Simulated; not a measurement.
## Geometry relaxation, with input and output: C$_{11}$O (part 1 of 3)

The run: geometry relaxation of C$_{11}$O (slab, 12 atoms in the cell). Method and program: DFT PBEsol, scalar-relativistic, plane waves, PAW, no spin polarisation.

The structure derives from an entry of the Crystallography Open Database. The input holds or restrains some coordinates. It belongs to a series of runs on one base structure; here: CO put at a hollow C-C site.

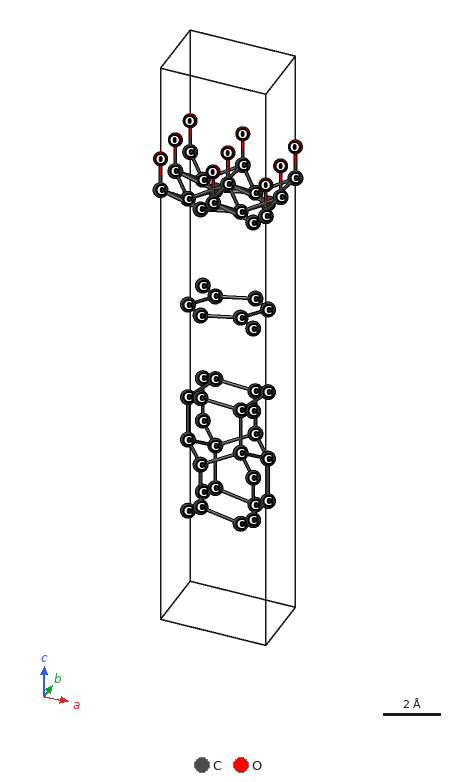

Fig. 1: The structure as given in the input (ball-and-stick view of the 2 × 2 repeat of the cell, with the vacuum cut short, seen slightly off an axis). An atom can appear more than once, as a periodic image.

**Input**
```yaml
crystal:
  lattice:
    - [2.4988149646, 0.0, 0.0]
    - [-1.2494074823, 2.1640372387, 0.0]
    - [0.0, 0.0, 28.9942861297]
  atoms:
    - { symbol: C, position: [0.3333333333, 0.6666666667, 0.2931612098] }
    - { symbol: C, position: [0.6666666667, 0.3333333333, 0.3111859602] }
    - { symbol: C, position: [0.6666666667, 0.3333333333, 0.3649138935] }
    - { symbol: C, position: [0.3333333333, 0.6666666667, 0.3829386438] }
    - { symbol: C, position: [0.3333333333, 0.6666666667, 0.4366665771] }
    - { symbol: C, position: [0.6666666667, 0.3333333333, 0.4489776095] }
    - { symbol: C, position: [0.6666666667, 0.3333333333, 0.5534986819] }
    - { symbol: C, position: [0.3333333333, 0.6666666667, 0.5537985066] }
    - { symbol: C, position: [0.3333333333, 0.6666666667, 0.6876438218] }
    - { symbol: C, position: [0.6666666667, 0.3333333333, 0.687645433] }
    - { symbol: C, position: [0.0, 0.0, 0.7090289565] }
    - { symbol: O, position: [0.0, 0.0, 0.7486919438] }
basis:
  ecutwfc: 420
kpoints:
  mp_grid: { grid: [12, 12, 1] }
hamiltonian:
  xc: pbesol
scf:
  occupations: { method: gaussian, width: 0.05 }
output:
  forces: true
  eigenvalues: true
  write_density: true
  write_potential: true
  elf: true
  volumetric_format: npy
relax:
  adjacent_minimum: "off"
  f_tol: 0.03
  max_steps: 70
  constraints: [{ sites: [0, 1, 2, 3, 4] }]
efield:
  axis: 3
  dipole_correction: true
  ramp_width: 0.04
```

Run on 2 threads of AMD EPYC (Zen 3), 192 GiB of memory available, shared host.

Run as:
```bash
dft run input.yaml --threads 2 --pin off --max-ram 5120MiB --backend cpu --events-out ev --progress --plain --runs-dir out
```

**Log**
```
Engine: dft, x86_64-unknown-linux-gnu
Pseudopotentials: kind: paw
Pseudopotential: C, paw, valence charge 4, recommended cutoff 420 eV (normal), C.paw
Pseudopotential: O, paw, valence charge 6, recommended cutoff 420 eV (normal), O.paw
Functional definition: PBEsol
  exchange = pbesol_x
  correlation = pbesol_c
Crystal: 12 atoms, lattice volume = 156.787 Å³
Basis set: ecut = 420 eV, 3031 PW (Γ), exchange–correlation on 36×36×400 points (8 copies of the dense FFT grid, shifted against one another)
Bands: 37, of which v1, the nominal top of the filled ones, is band 25 counted from 1 (24 counted from 0)
Symmetry: 6 space group operations
Space group: P3m1 (ITA 156), of the structure as read, at distance tolerance 5.4e-5 Å
k-points: 19 of 144 (time reversal used)
Non-local potential: C, projectors of the file, l = 0: 2, l = 1: 2, l = 2: 1
Non-local potential: O, projectors of the file, l = 0: 2, l = 1: 2, l = 2: 1
PAW form: soft (Blöchl's): semilocal exchange-correlation on the pseudo side does not see the compensation charge
PAW frozen core: C, regenerated for the run's functional, and the local potential with it (the file was generated under x = pbe(κ = 0.804, μ = 0.2195149727645171), c = pbe(β = 0.06672455060314922))
PAW frozen core: O, regenerated for the run's functional, and the local potential with it (the file was generated under x = pbe(κ = 0.804, μ = 0.2195149727645171), c = pbe(β = 0.06672455060314922))
PAW one-centre angular grid: C, 110 points (default); XC on 64 Gauss nodes
PAW one-centre angular grid: O, 110 points (default); XC on 64 Gauss nodes
Initial density: superposition of atomic densities (neutral atoms: chi_scale 0, normalization atom), corrected by the library's trained network
Initial wavefunctions: pseudopotential atomic-orbital guess
Functional: x = pbesol(κ = 0.804, μ = 0.12345679012345678), c = pbesol(β = 0.046)
SCF iter   1: F=—  HF=-3255.863239 eV  |F-HF|=—  |Δ(HF+E_count)|=         —  Δρ=3.78e-2  dr2=2.19e1  ethr=1.77e-3  p=0.078 e·Å  D=8.96e-2 V/Å  ΔV_dip=-2.60 eV  dr2_dipole=1.87e1  V_vac-E_F(+/−)=4.54/7.13 eV  ⟨swp⟩=9.1  Hψ=4402  notcnv=0  defer=47
efield: sawtooth ramp at fractional position 0.0009 (placed from the atoms, in the widest stretch of the axis that holds none; the zero of the levels goes with the place), width 0.0400; the density the first Hamiltonian is built on has a dipole p = 0.078 e·Å; the dipole correction subtracts the counter field D = 8.96e-2 V/Å, which shifts the + side's vacuum level by -2.60 eV against the − side's; the planar-averaged density in the ramp window peaks in size at 3.4e-4 e/Å³
preconditioner: auto → LDOS  [metal: Δε(μ)=0.058 eV  Ē_g=16.103 eV  σ=0.050 eV  W_gap=0.49  n_scr=20 (ndim 8)  ℏωp=20.9 eV  f_vac=0.469  D(μ)=2.78/eV (n_scr^D=16)  β→1.0]
SCF iter   2: F=—  HF=-3255.645372 eV  |F-HF|=—  |Δ(HF+E_count)|=   2.18e-1  Δρ=4.52e-2  dr2=3.12e1  ethr=1.77e-3  p=-0.111 e·Å  D=-1.28e-1 V/Å  ΔV_dip=3.70 eV  dr2_dipole=2.63e1  V_vac-E_F(+/−)=9.10/5.39 eV  ⟨swp⟩=4.1  Hψ=1648  notcnv=0  defer=113
SCF iter   3: F=—  HF=-3255.105129 eV  |F-HF|=—  |Δ(HF+E_count)|=   5.40e-1  Δρ=7.80e-3  dr2=1.28e0  ethr=1.77e-3  p=-0.045 e·Å  D=-5.14e-2 V/Å  ΔV_dip=1.49 eV  dr2_dipole=8.08e-1  V_vac-E_F(+/−)=7.77/6.28 eV  ⟨swp⟩=2.4  Hψ=1211  notcnv=0  defer=115
SCF iter   4: F=—  HF=-3255.107161 eV  |F-HF|=—  |Δ(HF+E_count)|=   2.03e-3  Δρ=8.66e-3  dr2=1.27e0  ethr=1.77e-3  p=-0.049 e·Å  D=-5.63e-2 V/Å  ΔV_dip=1.63 eV  dr2_dipole=2.45e-2  V_vac-E_F(+/−)=7.81/6.18 eV  ⟨swp⟩=2.3  Hψ=985  notcnv=0  defer=113
SCF iter   5: F=—  HF=-3255.060630 eV  |F-HF|=—  |Δ(HF+E_count)|=   4.65e-2  Δρ=4.13e-3  dr2=2.58e-1  ethr=1.77e-3  p=-0.054 e·Å  D=-6.22e-2 V/Å  ΔV_dip=1.80 eV  dr2_dipole=2.05e-1  V_vac-E_F(+/−)=7.89/6.08 eV  ⟨swp⟩=1.7  Hψ=866  notcnv=0  defer=104
SCF iter   6: F=—  HF=-3255.067950 eV  |F-HF|=—  |Δ(HF+E_count)|=   7.32e-3  Δρ=7.58e-3  dr2=5.65e-1  ethr=5.16e-4  p=-0.058 e·Å  D=-6.66e-2 V/Å  ΔV_dip=1.93 eV  dr2_dipole=4.26e-2  V_vac-E_F(+/−)=8.04/6.11 eV  ⟨swp⟩=2.1  Hψ=825  notcnv=0  defer=108
SCF iter   7: F=—  HF=-3255.056133 eV  |F-HF|=—  |Δ(HF+E_count)|=   1.18e-2  Δρ=3.98e-3  dr2=2.43e-1  ethr=5.16e-4  p=-0.050 e·Å  D=-5.78e-2 V/Å  ΔV_dip=1.68 eV  dr2_dipole=9.69e-2  V_vac-E_F(+/−)=7.82/6.14 eV  ⟨swp⟩=1.9  Hψ=774  notcnv=0  defer=109
SCF iter   8: F=—  HF=-3255.054225 eV  |F-HF|=—  |Δ(HF+E_count)|=   1.91e-3  Δρ=1.69e-3  dr2=8.02e-2  ethr=4.85e-4  p=-0.053 e·Å  D=-6.17e-2 V/Å  ΔV_dip=1.79 eV  dr2_dipole=6.52e-2  V_vac-E_F(+/−)=7.85/6.06 eV  ⟨swp⟩=1.5  Hψ=744  notcnv=0  defer=110
SCF iter   9: F=—  HF=-3255.052268 eV  |F-HF|=—  |Δ(HF+E_count)|=   1.96e-3  Δρ=7.86e-4  dr2=9.27e-3  ethr=1.60e-4  p=-0.052 e·Å  D=-5.99e-2 V/Å  ΔV_dip=1.74 eV  dr2_dipole=5.88e-3  V_vac-E_F(+/−)=7.81/6.07 eV  ⟨swp⟩=1.9  Hψ=746  notcnv=0  defer=110
SCF iter  10: F=—  HF=-3255.051915 eV  |F-HF|=—  |Δ(HF+E_count)|=   3.53e-4  Δρ=2.65e-4  dr2=6.84e-4  ethr=1.85e-5  p=-0.051 e·Å  D=-5.92e-2 V/Å  ΔV_dip=1.72 eV  dr2_dipole=2.85e-5  V_vac-E_F(+/−)=7.80/6.08 eV  ⟨swp⟩=1.8  Hψ=921  notcnv=0  defer=109
SCF iter  11: F=—  HF=-3255.051941 eV  |F-HF|=—  |Δ(HF+E_count)|=   2.62e-5  Δρ=1.22e-4  dr2=6.15e-4  ethr=1.37e-6  p=-0.051 e·Å  D=-5.87e-2 V/Å  ΔV_dip=1.70 eV  dr2_dipole=3.55e-4  V_vac-E_F(+/−)=7.79/6.08 eV  ⟨swp⟩=1.8  Hψ=774  notcnv=0  defer=109
SCF iter  12: F=—  HF=-3255.051936 eV  |F-HF|=—  |Δ(HF+E_count)|=   5.20e-6  Δρ=4.35e-5  dr2=2.97e-5  ethr=1.23e-6  p=-0.051 e·Å  D=-5.86e-2 V/Å  ΔV_dip=1.70 eV  dr2_dipole=7.36e-6  V_vac-E_F(+/−)=7.79/6.09 eV  ⟨swp⟩=1.2  Hψ=601  notcnv=0  defer=109
SCF iter  13: F=-3255.051922 eV  HF=-3255.051936 eV  |F-HF|=1.43e-5  |Δ(HF+E_count)|=   3.88e-8  Δρ=2.65e-5  dr2=9.32e-6  ethr=4.50e-8  p=-0.051 e·Å  D=-5.86e-2 V/Å  ΔV_dip=1.70 eV  dr2_dipole=5.85e-6  V_vac-E_F(+/−)=7.79/6.09 eV  ⟨swp⟩=29.7  Hψ=8787  notcnv=0
SCF 1 converged in 13 iterations: F = -3255.051922 eV  dr2 = 9.32e-6
  greatest PAW one-centre occupation: 0.894 electrons in one spin orbital (limit 2), on the O atom at site 11 (counted from 0), in its partial waves of l = 0
relax step   1: F+E_penalty+E_count = -3255.05192178 eV  Δ(F+E_penalty+E_count) = +0.000e0 eV  max|allowed force component| = 9.380e0 eV/Å  Δτ_max = 0.0000 Å  (13 SCF iters, dr2 threshold 2.25e-5 eV, accepted)
Initial density: handed on by an earlier stage of this run
Initial wavefunctions: those handed on with the density
iter 1 solved again at ethr=2.96e-3 eV; its pass at ethr=3.10e-3 eV (dr2=1.48e0 eV) is discarded
SCF iter   1: F=—  HF=-3257.273111 eV  |F-HF|=—  |Δ(HF+E_count)|=         —  Δρ=2.00e-2  dr2=1.49e0  ethr=2.96e-3  p=-0.051 e·Å  D=-5.86e-2 V/Å  ΔV_dip=1.70 eV  dr2_dipole=6.15e-1  V_vac-E_F(+/−)=7.74/6.04 eV  ⟨swp⟩=1.1  Hψ=3342  notcnv=0  defer=39
efield: sawtooth ramp at fractional position 0.0009 (handed on by an earlier solve), width 0.0400; the density the first Hamiltonian is built on has a dipole p = -0.051 e·Å; the dipole correction subtracts the counter field D = -5.86e-2 V/Å, which shifts the + side's vacuum level by +1.70 eV against the − side's; the planar-averaged density in the ramp window peaks in size at 1.8e-6 e/Å³
preconditioner: auto → LDOS  [metal: Δε(μ)=0.037 eV  Ē_g=15.840 eV  σ=0.050 eV  W_gap=0.38  n_scr=20 (ndim 8)  ℏωp=21.0 eV  f_vac=0.448  D(μ)=3.64/eV (n_scr^D=18)  β→1.0]
SCF iter   2: F=—  HF=-3257.275563 eV  |F-HF|=—  |Δ(HF+E_count)|=   2.45e-3  Δρ=1.28e-2  dr2=1.32e0  ethr=2.96e-3  p=-0.067 e·Å  D=-7.77e-2 V/Å  ΔV_dip=2.25 eV  dr2_dipole=5.21e-1  V_vac-E_F(+/−)=8.28/6.03 eV  ⟨swp⟩=3.3  Hψ=1286  notcnv=0  defer=43
SCF iter   3: F=—  HF=-3257.122504 eV  |F-HF|=—  |Δ(HF+E_count)|=   1.53e-1  Δρ=2.70e-3  dr2=1.83e-1  ethr=2.64e-3  p=-0.058 e·Å  D=-6.71e-2 V/Å  ΔV_dip=1.94 eV  dr2_dipole=1.19e-1  V_vac-E_F(+/−)=8.00/6.06 eV  ⟨swp⟩=2.4  Hψ=1206  notcnv=0  defer=67
SCF iter   4: F=—  HF=-3257.212847 eV  |F-HF|=—  |Δ(HF+E_count)|=   9.03e-2  Δρ=1.16e-2  dr2=6.60e0  ethr=3.66e-4  p=-0.046 e·Å  D=-5.35e-2 V/Å  ΔV_dip=1.55 eV  dr2_dipole=4.65e0  V_vac-E_F(+/−)=7.81/6.26 eV  ⟨swp⟩=3.0  Hψ=1174  notcnv=0  defer=96  recentre
SCF iter   5: F=—  HF=-3257.123816 eV  |F-HF|=—  |Δ(HF+E_count)|=   8.90e-2  Δρ=4.76e-3  dr2=4.41e-1  ethr=3.66e-4  p=-0.055 e·Å  D=-6.38e-2 V/Å  ΔV_dip=1.85 eV  dr2_dipole=1.84e-1  V_vac-E_F(+/−)=7.88/6.03 eV  ⟨swp⟩=2.3  Hψ=1240  notcnv=0  defer=94
SCF iter   6: F=—  HF=-3257.120462 eV  |F-HF|=—  |Δ(HF+E_count)|=   3.35e-3  Δρ=1.43e-3  dr2=6.72e-2  ethr=3.66e-4  p=-0.055 e·Å  D=-6.37e-2 V/Å  ΔV_dip=1.85 eV  dr2_dipole=5.75e-2  V_vac-E_F(+/−)=7.91/6.06 eV  ⟨swp⟩=1.0  Hψ=600  notcnv=0  defer=92
SCF iter   7: F=—  HF=-3257.120783 eV  |F-HF|=—  |Δ(HF+E_count)|=   3.21e-4  Δρ=8.72e-4  dr2=3.25e-2  ethr=1.34e-4  p=-0.052 e·Å  D=-6.02e-2 V/Å  ΔV_dip=1.75 eV  dr2_dipole=2.31e-2  V_vac-E_F(+/−)=7.84/6.10 eV  ⟨swp⟩=1.2  Hψ=588  notcnv=0  defer=99
SCF iter   8: F=—  HF=-3257.120662 eV  |F-HF|=—  |Δ(HF+E_count)|=   1.21e-4  Δρ=3.32e-4  dr2=4.59e-3  ethr=6.49e-5  p=-0.053 e·Å  D=-6.08e-2 V/Å  ΔV_dip=1.76 eV  dr2_dipole=3.21e-3  V_vac-E_F(+/−)=7.85/6.09 eV  ⟨swp⟩=1.3  Hψ=638  notcnv=0  defer=99
SCF iter   9: F=—  HF=-3257.120635 eV  |F-HF|=—  |Δ(HF+E_count)|=   2.67e-5  Δρ=1.13e-4  dr2=2.80e-4  ethr=9.18e-6  p=-0.053 e·Å  D=-6.07e-2 V/Å  ΔV_dip=1.76 eV  dr2_dipole=1.69e-4  V_vac-E_F(+/−)=7.85/6.08 eV  ⟨swp⟩=1.9  Hψ=751  notcnv=0  defer=99
SCF iter  10: F=-3257.120634 eV  HF=-3257.120635 eV  |F-HF|=6.94e-7  |Δ(HF+E_count)|=   3.75e-7  Δρ=2.12e-5  dr2=1.91e-6  ethr=2.00e-7  p=-0.053 e·Å  D=-6.09e-2 V/Å  ΔV_dip=1.77 eV  dr2_dipole=2.49e-7  V_vac-E_F(+/−)=7.85/6.08 eV  ⟨swp⟩=27.9  Hψ=8840  notcnv=0
SCF 2 converged in 10 iterations: F = -3257.120634 eV  dr2 = 1.91e-6
  greatest PAW one-centre occupation: 0.888 electrons in one spin orbital (limit 2), on the O atom at site 11 (counted from 0), in its partial waves of l = 0
relax step   2: F+E_penalty+E_count = -3257.12063414 eV  Δ(F+E_penalty+E_count) = -2.069e0 eV  max|allowed force component| = 1.078e1 eV/Å  Δτ_max = 0.1126 Å  (10 SCF iters, dr2 threshold 1.00e-4 eV, accepted)
[... from here on the SCF iterations and repeated set-up lines of each step are left out, up to the last step ...]
SCF 3 converged in 11 iterations: F = -3260.629427 eV  dr2 = 1.05e-5
relax step   3: F+E_penalty+E_count = -3260.62942692 eV  Δ(F+E_penalty+E_count) = -3.509e0 eV  max|allowed force component| = 1.163e1 eV/Å  Δτ_max = 0.1950 Å  (11 SCF iters, dr2 threshold 1.00e-4 eV, accepted)
SCF 4 converged in 10 iterations: F = -3262.685844 eV  dr2 = 6.92e-6
relax step   4: F+E_penalty+E_count = -3262.68584442 eV  Δ(F+E_penalty+E_count) = -2.056e0 eV  max|allowed force component| = 1.265e1 eV/Å  Δτ_max = 0.1955 Å  (10 SCF iters, dr2 threshold 1.00e-4 eV, accepted)
SCF 5 converged in 16 iterations: F = -3264.875700 eV  dr2 = 2.31e-6
relax step   5: F+E_penalty+E_count = -3264.87570040 eV  Δ(F+E_penalty+E_count) = -2.190e0 eV  max|allowed force component| = 8.297e0 eV/Å  Δτ_max = 0.2000 Å  (16 SCF iters, dr2 threshold 1.00e-4 eV, accepted)
SCF 6 converged in 11 iterations: F = -3265.860192 eV  dr2 = 4.74e-5
relax step   6: F+E_penalty+E_count = -3265.86019151 eV  Δ(F+E_penalty+E_count) = -9.845e-1 eV  max|allowed force component| = 5.140e0 eV/Å  Δτ_max = 0.1946 Å  (11 SCF iters, dr2 threshold 1.00e-4 eV, accepted)
SCF 7 converged in 10 iterations: F = -3266.286422 eV  dr2 = 1.59e-5
relax step   7: F+E_penalty+E_count = -3266.28642187 eV  Δ(F+E_penalty+E_count) = -4.262e-1 eV  max|allowed force component| = 2.140e0 eV/Å  Δτ_max = 0.1945 Å  (10 SCF iters, dr2 threshold 1.00e-4 eV, accepted)
SCF 8 converged in 12 iterations: F = -3266.443946 eV  dr2 = 4.63e-5
relax step   8: F+E_penalty+E_count = -3266.44394639 eV  Δ(F+E_penalty+E_count) = -1.575e-1 eV  max|allowed force component| = 6.630e-1 eV/Å  Δτ_max = 0.1938 Å  (12 SCF iters, dr2 threshold 1.00e-4 eV, accepted)
SCF 9 converged in 9 iterations: F = -3266.506094 eV  dr2 = 2.62e-5
relax step   9: F+E_penalty+E_count = -3266.50609405 eV  Δ(F+E_penalty+E_count) = -6.215e-2 eV  max|allowed force component| = 2.202e-1 eV/Å  Δτ_max = 0.2000 Å  (9 SCF iters, dr2 threshold 4.22e-5 eV, accepted)
SCF 10 converged in 11 iterations: F = -3266.536394 eV  dr2 = 1.02e-9
relax step  10: F+E_penalty+E_count = -3266.53639401 eV  Δ(F+E_penalty+E_count) = -3.030e-2 eV  max|allowed force component| = 1.662e-1 eV/Å  Δτ_max = 0.2000 Å  (11 SCF iters, dr2 threshold 4.65e-6 eV, accepted)
SCF 11 converged in 11 iterations: F = -3266.555126 eV  dr2 = 1.65e-8
relax step  11: F+E_penalty+E_count = -3266.55512627 eV  Δ(F+E_penalty+E_count) = -1.873e-2 eV  max|allowed force component| = 1.725e-1 eV/Å  Δτ_max = 0.1942 Å  (11 SCF iters, dr2 threshold 3.05e-6 eV, accepted)
SCF 12 converged in 8 iterations: F = -3266.568540 eV  dr2 = 5.59e-6
relax step  12: F+E_penalty+E_count = -3266.56853976 eV  Δ(F+E_penalty+E_count) = -1.341e-2 eV  max|allowed force component| = 5.450e-2 eV/Å  Δτ_max = 0.2000 Å  (8 SCF iters, dr2 threshold 1.70e-5 eV, accepted)
SCF 13 converged in 12 iterations: F = -3266.577011 eV  dr2 = 8.79e-9
relax step  13: F+E_penalty+E_count = -3266.57701130 eV  Δ(F+E_penalty+E_count) = -8.472e-3 eV  max|allowed force component| = 9.463e-2 eV/Å  Δτ_max = 0.1951 Å  (12 SCF iters, accepted)
SCF 14 converged in 11 iterations: F = -3266.582307 eV  dr2 = 9.05e-9
relax step  14: F+E_penalty+E_count = -3266.58230711 eV  Δ(F+E_penalty+E_count) = -5.296e-3 eV  max|allowed force component| = 4.537e-2 eV/Å  Δτ_max = 0.1954 Å  (11 SCF iters, accepted)
SCF 15 converged in 12 iterations: F = -3266.584091 eV  dr2 = 8.95e-10
relax step  15: F+E_penalty+E_count = -3266.58409104 eV  Δ(F+E_penalty+E_count) = -1.784e-3 eV  max|allowed force component| = 9.550e-2 eV/Å  Δτ_max = 0.1924 Å  (12 SCF iters, accepted)
SCF 16 converged in 9 iterations: F = -3266.585933 eV  dr2 = 4.19e-8
relax step  16: F+E_penalty+E_count = -3266.58593263 eV  Δ(F+E_penalty+E_count) = -1.842e-3 eV  max|allowed force component| = 4.104e-2 eV/Å  Δτ_max = 0.1527 Å  (9 SCF iters, dr2 threshold 2.10e-6 eV, accepted)
SCF 17 converged in 10 iterations: F = -3266.586104 eV  dr2 = 6.57e-9
```

The PBEsol relaxation behind this (12 atoms in its input) needed 3 min of wall time on 2 threads of AMD EPYC 7R43 (Zen 3). The machine was shared, so the time is rough. The program was a development build.
